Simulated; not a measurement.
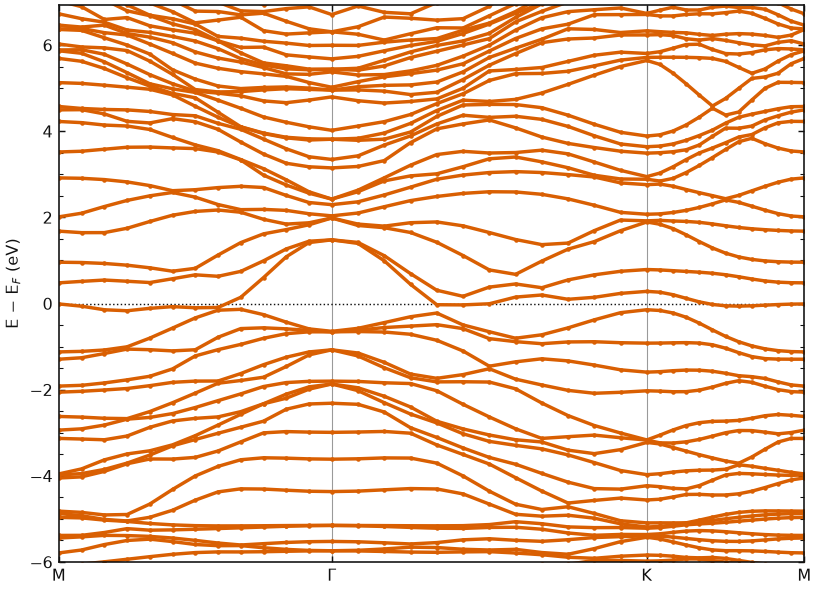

Band structure. Energies are counted from the Fermi level.

Structure: a (111) slab cut from Be₅Au (F-43m), ended by Au above and Be below, 18 atoms in the cell; a = 4.29 Å, b = 4.29 Å, c = 24.20 Å, α = 90.00°, β = 90.00°, γ = 120.00°.

Level of theory: DFT PBEsol, scalar-relativistic, plane waves, PAW, no spin polarisation, 9×9×1 k mesh.

Q: Does this material conduct, going by its bands?

A: A metal: 1 band crosses the Fermi level along this path.

Spin-orbit coupling is left out, which matters for Au.

Run time: the PBEsol single point behind this (18 atoms in its input) took 73 s of wall time on 4 threads of Arm Neoverse V1, with a peak memory of 1.5 GiB. The host was shared with other jobs. The program was a development build.
